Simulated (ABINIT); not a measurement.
# HfO2: geometry relaxation (part 1 of 3)

HfO2 (6 atoms in the cell), computed with Kohn-Sham DFT of a periodic cell, PBEsol, JTH PAW PBE v2.0, no spin polarisation (ABINIT 10.8.3).

The structure derives from a Materials Project entry.

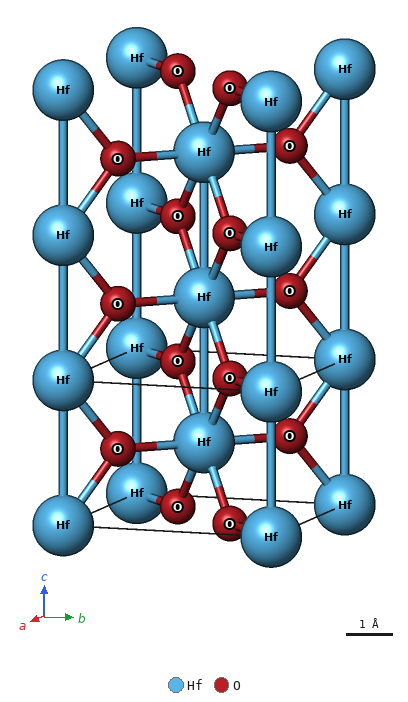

**Figure 1.** The input geometry (ball-and-stick view of the cell of the calculation, repeated 1 × 1 × 3, seen slightly off an axis). An atom can appear more than once, as a periodic image.

**Summary**

| quantity | value |
| --- | --- |
| outcome | converged |
| space group (tolerance 0.01 Å) | P4₂/mnm (136) |
| electrons treated | 48 |
| free energy | −4490.7290 eV |
| Fermi energy | 0.269 eV |
| gap on the k-point mesh | 3.88 eV |
| pressure | −0.02 GPa |
| final volume | 74.30 Å³ |
| largest force (length of the vector) at the end | 0.005 eV/Å |
| final cell | a = 4.817 Å, b = 4.817 Å, c = 3.202 Å, α = 90.00°, β = 90.00°, γ = 90.00° |
| hardware | 1 thread of Arm Neoverse V1, 24 GiB of memory available, shared host |
| wall time | 2.3 min |
| peak memory | 0.17 GiB |

**Remarks**

Spin–orbit coupling is left out, which matters for Hf.

**The input**
```
# Pseudopotentials
pp_dirpath "./"
pseudos "Hf.GGA_PBE-JTH.xml, O.GGA_PBE-JTH.xml"

# Structure
acell 3*1.0 Angstrom
rprim
     4.8135329900     0.0000000000     0.0000000000
     0.0000000000     4.8135329900     0.0000000000
     0.0000000000     0.0000000000     3.2054154100
ntypat 2
znucl 72 8
natom 6
typat 1 1 2 2 2 2
xred
     0.5000000000     0.5000000000     0.5000000000
     0.0000000000     0.0000000000     0.0000000000
     0.8050448800     0.1949551200     0.5000000000
     0.6949551200     0.6949551200     0.0000000000
     0.3050448800     0.3050448800     0.0000000000
     0.1949551200     0.8050448800     0.5000000000
chkprim 0
chksymtnons 0
tolsym 1.0e-6

# Plane-wave basis
ecut 23.0
pawecutdg 45.0
pawxcdev 0
pawovlp -1

# k points
kptopt 1
ngkpt 3 3 4
nshiftk 1
shiftk 0.0 0.0 0.0

# Exchange and correlation
ixc -116133

# Bands and occupations
nband 29
occopt 3
tsmear 0.00183747

# SCF cycle
nstep 100
tolvrs 1.0e-9

# Output
iomode 3
prtwf 0
prtden 0
prteig 0
prtebands 0
enunit 1

# Relaxation
ionmov 22
ntime 60
tolmxf 0.0005
optcell 2
dilatmx 1.08
ecutsm 0.5
```

Launched with:
```bash
abinit run.abi > log 2>&1
```

**Log**
```
.Version 10.8.3 of ABINIT
 Symmetries : space group P4_2/m n m (#136); Bravais tP (primitive tetrag.)
================================================================================
 Values of the parameters that define the memory need of the present run
     intxc =       0    ionmov =      22      iscf =      17    lmnmax =      18
     lnmax =       6     mgfft =      45  mpssoang =       3    mqgrid =    3001
     natom =       6  nloc_mem =       2    nspden =       1   nspinor =       1
    nsppol =       1      nsym =      16    n1xccc =       1    ntypat =       2
    occopt =       3   xclevel =       2
       mpw =        3345          nfft =       60750          nkpt =           9
 PAW method is used; the additional fine FFT grid is defined by:
   mgfftf=        60    nfftf =    144000
================================================================================
================================================================================

--------------------------------------------------------------------------------
------------- Echo of variables that govern the present computation ------------
--------------------------------------------------------------------------------
 -outvars: echo values of preprocessed input variables --------
            acell      1.8897261259E+00  1.8897261259E+00  1.8897261259E+00 Bohr
              amu      1.78490000E+02  1.59994000E+01
          chkprim           0
      chksymtnons           0
          dilatmx      1.08000000E+00
             ecut      2.30000000E+01 Hartree
           ecutsm      5.00000000E-01 Hartree
           enunit           1
           ionmov          22
              ixc     -116133
         kptrlatt        3    0    0      0    3    0      0    0    4
          kptrlen      2.42294290E+01
            natom           6
            nband          29
            ngfft          45      45      30
          ngfftdg          60      60      40
             nkpt           9
            nstep         100
             nsym          16
            ntime          60
           ntypat           2
           occopt           3
          optcell           2
        pawecutdg      4.50000000E+01 Hartree
          pawovlp     -1.0000000000E+00
         pawxcdev           0
           prtden           0
        prtebands           0
           prteig           0
            prtwf           0
            rprim      4.8135329900E+00  0.0000000000E+00  0.0000000000E+00
                       0.0000000000E+00  4.8135329900E+00  0.0000000000E+00
                       0.0000000000E+00  0.0000000000E+00  3.2054154100E+00
          spgroup         136
           tolmxf      5.00000000E-04
           tolsym      1.00000000E-06
           tolvrs      1.00000000E-09
           tsmear      1.83747000E-03 Hartree
            typat      1  1  2  2  2  2
           useylm           1
           xangst      2.4067664950E+00  2.4067664950E+00  1.6027077050E+00
                       0.0000000000E+00  0.0000000000E+00  0.0000000000E+00
                       3.8751100883E+00  9.3842290169E-01  1.6027077050E+00
                       3.3451893967E+00  3.3451893967E+00  0.0000000000E+00
                       1.4683435933E+00  1.4683435933E+00  0.0000000000E+00
                       9.3842290169E-01  3.8751100883E+00  1.6027077050E+00
            xcart      4.5481295246E+00  4.5481295246E+00  3.0286786223E+00
                       0.0000000000E+00  0.0000000000E+00  0.0000000000E+00
                       7.3228967746E+00  1.7733622745E+00  3.0286786223E+00
                       6.3214917990E+00  6.3214917990E+00  0.0000000000E+00
                       2.7747672501E+00  2.7747672501E+00  0.0000000000E+00
                       1.7733622745E+00  7.3228967746E+00  3.0286786223E+00
             xred      5.0000000000E-01  5.0000000000E-01  5.0000000000E-01
                       0.0000000000E+00  0.0000000000E+00  0.0000000000E+00
                       8.0504488000E-01  1.9495512000E-01  5.0000000000E-01
                       6.9495512000E-01  6.9495512000E-01  0.0000000000E+00
                       3.0504488000E-01  3.0504488000E-01  0.0000000000E+00
                       1.9495512000E-01  8.0504488000E-01  5.0000000000E-01
            znucl       72.00000    8.00000

================================================================================

 chkinp: Checking input parameters for consistency.

================================================================================
== DATASET  1 ==================================================================

--- !DatasetInfo
iteration_state: {dtset: 1, }
dimensions: {natom: 6, nkpt: 9, mband: 29, nsppol: 1, nspinor: 1, nspden: 1, mpw: 3345, }
cutoff_energies: {ecut:  23.0, pawecutdg:  45.0, }
electrons: {nelect:   4.80000000E+01, charge:   0.00000000E+00, occopt:   3.00000000E+00, tsmear:   1.83747000E-03, }
meta: {optdriver: 0, ionmov: 22, optcell: 2, iscf: 17, paral_kgb: 0, }
...

 Real(R)+Recip(G) space primitive vectors, cartesian coordinates (Bohr,Bohr^-1):
 R(1)=  9.0962590  0.0000000  0.0000000  G(1)=  0.1099353  0.0000000  0.0000000
 R(2)=  0.0000000  9.0962590  0.0000000  G(2)=  0.0000000  0.1099353  0.0000000
 R(3)=  0.0000000  0.0000000  6.0573572  G(3)=  0.0000000  0.0000000  0.1650885
 Unit cell volume ucvol=  5.0119742E+02 bohr^3
 Angles (23,13,12)=  9.00000000E+01  9.00000000E+01  9.00000000E+01 degrees

 Coarse grid specifications (used for wave-functions):

 getcut: wavevector=  0.0000  0.0000  0.0000  ngfft=  45  45  30
         ecut(hartree)=     26.827   => boxcut(ratio)=   2.07461

 Fine grid specifications (used for densities):

 getcut: wavevector=  0.0000  0.0000  0.0000  ngfft=  60  60  40
         ecut(hartree)=     52.488   => boxcut(ratio)=   2.02252

--- Pseudopotential description ------------------------------------------------
- pspini: atom type   1  psp file is ./Hf.GGA_PBE-JTH.xml
 Pseudopotential format is: paw10
 basis_size (lnmax)=  6 (lmn_size= 18), orbitals=   0   0   1   1   2   2
 Spheres core radius: rc_sph= 2.41119446
 Shapefunction is SIN type: shapef(r)=[sin(pi*r/rshp)/(pi*r/rshp)]**2
 Radius for shape functions =  2.41119446
 Compensation charge density is not taken into account in XC energy/potential

- pspini: atom type   2  psp file is ./O.GGA_PBE-JTH.xml
 Pseudopotential format is: paw10
 basis_size (lnmax)=  4 (lmn_size=  8), orbitals=   0   0   1   1
 Spheres core radius: rc_sph= 1.41465230
 Shapefunction is SIN type: shapef(r)=[sin(pi*r/rshp)/(pi*r/rshp)]**2
 Radius for shape functions =  1.20231231
 Compensation charge density is not taken into account in XC energy/potential

   9.79319831E+03                                ecore*ucvol(ha*bohr**3)
--------------------------------------------------------------------------------

================================================================================

=== [ionmov=22] Limited-memory Broyden-Fletcher-Goldfarb-Shanno method
================================================================================

--- Iteration: ( 1/60) Internal Cycle: (1/1)
--------------------------------------------------------------------------------

---SELF-CONSISTENT-FIELD CONVERGENCE--------------------------------------------

--- !BeginCycle
iteration_state: {dtset: 1, itime: 1, icycle: 1, }
solver: {iscf: 17, nstep: 100, nline: 4, wfoptalg: 10, }
tolerances: {tolvrs: 1.00E-09, }
...

     iter   Etot(hartree)      deltaE(h)  residm     nres2
 ETOT  1  -161.74177445640    -1.617E+02 3.530E+00 1.443E+01
 ETOT  2  -165.09950811476    -3.358E+00 1.222E-01 2.210E+01
 ETOT  3  -165.09070766920     8.800E-03 1.471E-02 1.883E+01
 ETOT  4  -165.05856699409     3.214E-02 6.343E-03 1.075E+01
 ETOT  5  -165.02732157039     3.125E-02 1.708E-02 2.727E-01
 ETOT  6  -165.03171473670    -4.393E-03 6.972E-03 2.603E-01
 ETOT  7  -165.03123361947     4.811E-04 2.475E-03 1.158E-02
 ETOT  8  -165.03124289338    -9.274E-06 8.753E-04 1.361E-03
 ETOT  9  -165.03124368749    -7.941E-07 5.818E-04 3.626E-04
 ETOT 10  -165.03124328219     4.053E-07 4.143E-04 2.793E-04
 ETOT 11  -165.03124295713     3.251E-07 2.287E-04 8.016E-06
 ETOT 12  -165.03124296165    -4.523E-09 1.808E-04 2.500E-06
 ETOT 13  -165.03124295329     8.357E-09 8.863E-05 2.084E-07
 ETOT 14  -165.03124295474    -1.445E-09 7.646E-05 2.159E-08
 ETOT 15  -165.03124295482    -8.473E-11 3.421E-05 7.669E-09
 ETOT 16  -165.03124295481     1.049E-11 5.885E-05 4.205E-10

 At SCF step   16       nres2   =  4.20E-10 < tolvrs=  1.00E-09 =>converged.

 Cartesian components of stress tensor (hartree/bohr^3)
  sigma(1 1)= -4.99552813E-06  sigma(3 2)=  0.00000000E+00
  sigma(2 2)= -4.99552813E-06  sigma(3 1)=  0.00000000E+00
  sigma(3 3)=  9.33247674E-06  sigma(2 1)=  0.00000000E+00

--- !ResultsGS
iteration_state: {dtset: 1, itime: 1, icycle: 1, }
comment   : Summary of ground state results
lattice_vectors:
- [  9.0962590,   0.0000000,   0.0000000, ]
- [  0.0000000,   9.0962590,   0.0000000, ]
- [  0.0000000,   0.0000000,   6.0573572, ]
lattice_lengths: [   9.09626,    9.09626,    6.05736, ]
lattice_angles: [ 90.000,  90.000,  90.000, ] # degrees, (23, 13, 12)
lattice_volume:   5.0119742E+02
convergence: {deltae:  1.049E-11, res2:  4.205E-10, residm:  5.885E-05, diffor: null, }
etotal    :  -1.65031243E+02
entropy   :   0.00000000E+00
fermie    :   1.01147591E-02
cartesian_stress_tensor: # hartree/bohr^3
- [ -4.99552813E-06,   0.00000000E+00,   0.00000000E+00, ]
- [  0.00000000E+00,  -4.99552813E-06,   0.00000000E+00, ]
- [  0.00000000E+00,   0.00000000E+00,   9.33247674E-06, ]
pressure_GPa:   6.4587E-03
xred      :
- [  5.0000E-01,   5.0000E-01,   5.0000E-01, Hf]
- [  0.0000E+00,   0.0000E+00,   0.0000E+00, Hf]
- [  8.0504E-01,   1.9496E-01,   5.0000E-01,  O]
- [  6.9496E-01,   6.9496E-01,   0.0000E+00,  O]
- [  3.0504E-01,   3.0504E-01,   0.0000E+00,  O]
- [  1.9496E-01,   8.0504E-01,   5.0000E-01,  O]
cartesian_forces: # hartree/bohr
- [ -0.00000000E+00,  -0.00000000E+00,  -0.00000000E+00, ]
- [ -0.00000000E+00,  -0.00000000E+00,  -0.00000000E+00, ]
- [  1.14945195E-04,  -1.14945195E-04,   2.60463722E-31, ]
- [ -1.14945195E-04,  -1.14945195E-04,  -0.00000000E+00, ]
- [  1.14945195E-04,   1.14945195E-04,  -0.00000000E+00, ]
- [ -1.14945195E-04,   1.14945195E-04,  -2.60463722E-31, ]
force_length_stats: {min:   0.00000000E+00, max:   1.62557054E-04, mean:   1.08371369E-04, }
...

 Integrated electronic density in atomic spheres:
 ------------------------------------------------
 Atom  Sphere_radius  Integrated_density
    1        2.41119          9.57806881
    2        2.41119          9.57806881
    3        1.41465          4.60585833
    4        1.41465          4.60585833
    5        1.41465          4.60585833
    6        1.41465          4.60585833

---OUTPUT-----------------------------------------------------------------------

 Cartesian coordinates (xcart) [bohr]
  4.54812952456100E+00  4.54812952456100E+00  3.02867862233220E+00
  0.00000000000000E+00  0.00000000000000E+00  0.00000000000000E+00
  7.32289677464934E+00  1.77336227447267E+00  3.02867862233220E+00
  6.32149179903367E+00  6.32149179903367E+00  0.00000000000000E+00
  2.77476725008834E+00  2.77476725008834E+00  0.00000000000000E+00
  1.77336227447267E+00  7.32289677464934E+00  3.02867862233220E+00
 Reduced coordinates (xred)
  5.00000000000000E-01  5.00000000000000E-01  5.00000000000000E-01
  0.00000000000000E+00  0.00000000000000E+00  0.00000000000000E+00
  8.05044880000000E-01  1.94955120000000E-01  5.00000000000000E-01
  6.94955120000000E-01  6.94955120000000E-01  0.00000000000000E+00
  3.05044880000000E-01  3.05044880000000E-01  0.00000000000000E+00
  1.94955120000000E-01  8.05044880000000E-01  5.00000000000000E-01
 Cartesian forces (fcart) [Ha/bohr]; max,rms= 1.14945E-04 7.66301E-05 (free atoms)
 -0.00000000000000E+00 -0.00000000000000E+00 -0.00000000000000E+00
 -0.00000000000000E+00 -0.00000000000000E+00 -0.00000000000000E+00
  1.14945194905430E-04 -1.14945194905430E-04  2.60463721506892E-31
 -1.14945194905430E-04 -1.14945194905430E-04 -0.00000000000000E+00
  1.14945194905430E-04  1.14945194905430E-04 -0.00000000000000E+00
 -1.14945194905430E-04  1.14945194905430E-04 -2.60463721506892E-31
 Gradient of E wrt nuclear positions in reduced coordinates (gred)
  0.00000000000000E+00  0.00000000000000E+00  0.00000000000000E+00
  0.00000000000000E+00  0.00000000000000E+00  0.00000000000000E+00
 -1.04557126931161E-03  1.04557126931161E-03 -1.57772181044202E-30
  1.04557126931161E-03  1.04557126931161E-03  0.00000000000000E+00
 -1.04557126931161E-03 -1.04557126931161E-03 -0.00000000000000E+00
  1.04557126931161E-03 -1.04557126931161E-03  1.57772181044202E-30
 Scale of Primitive Cell (acell) [bohr]
  1.88972612590778E+00  1.88972612590778E+00  1.88972612590778E+00
 Real space primitive translations (rprimd) [bohr]
  9.09625904912200E+00  0.00000000000000E+00  0.00000000000000E+00
  0.00000000000000E+00  9.09625904912200E+00  0.00000000000000E+00
  0.00000000000000E+00  0.00000000000000E+00  6.05735724466441E+00
 Unitary Cell Volume (ucvol) [Bohr^3]=  5.01197421180208E+02
 Angles (23,13,12)= [degrees]
  9.00000000000000E+01  9.00000000000000E+01  9.00000000000000E+01
 Lengths [Bohr]
  9.09625904912200E+00  9.09625904912200E+00  6.05735724466441E+00
 Stress tensor in cartesian coordinates (strten) [Ha/bohr^3]
 -4.99552813316984E-06  0.00000000000000E+00  0.00000000000000E+00
  0.00000000000000E+00 -4.99552813316290E-06  0.00000000000000E+00
  0.00000000000000E+00  0.00000000000000E+00  9.33247674141102E-06
 Total energy (etotal) [Ha]= -1.65031242954812E+02

--- Iteration: ( 2/60) Internal Cycle: (1/1)
--------------------------------------------------------------------------------

---SELF-CONSISTENT-FIELD CONVERGENCE--------------------------------------------

--- !BeginCycle
iteration_state: {dtset: 1, itime: 2, icycle: 1, }
solver: {iscf: 17, nstep: 100, nline: 4, wfoptalg: 10, }
tolerances: {tolvrs: 1.00E-09, }
...

     iter   Etot(hartree)      deltaE(h)  residm     nres2
 ETOT  1  -165.03124656406    -1.650E+02 5.274E-05 6.092E-04
 ETOT  2  -165.03124494939     1.615E-06 4.212E-05 5.574E-05
 ETOT  3  -165.03124476699     1.824E-07 1.933E-05 6.935E-06
 ETOT  4  -165.03124476320     3.795E-09 3.623E-05 8.011E-07
 ETOT  5  -165.03124476314     5.710E-11 1.665E-05 8.806E-08
 ETOT  6  -165.03124476319    -4.741E-11 3.128E-05 1.253E-08
 ETOT  7  -165.03124476323    -4.096E-11 1.431E-05 3.332E-09
 ETOT  8  -165.03124476324    -1.140E-11 2.686E-05 1.941E-10

 At SCF step    8       nres2   =  1.94E-10 < tolvrs=  1.00E-09 =>converged.

 Cartesian components of stress tensor (hartree/bohr^3)
  sigma(1 1)= -4.00275157E-06  sigma(3 2)=  0.00000000E+00
  sigma(2 2)= -4.00275157E-06  sigma(3 1)=  0.00000000E+00
  sigma(3 3)=  5.72884061E-06  sigma(2 1)=  0.00000000E+00
```
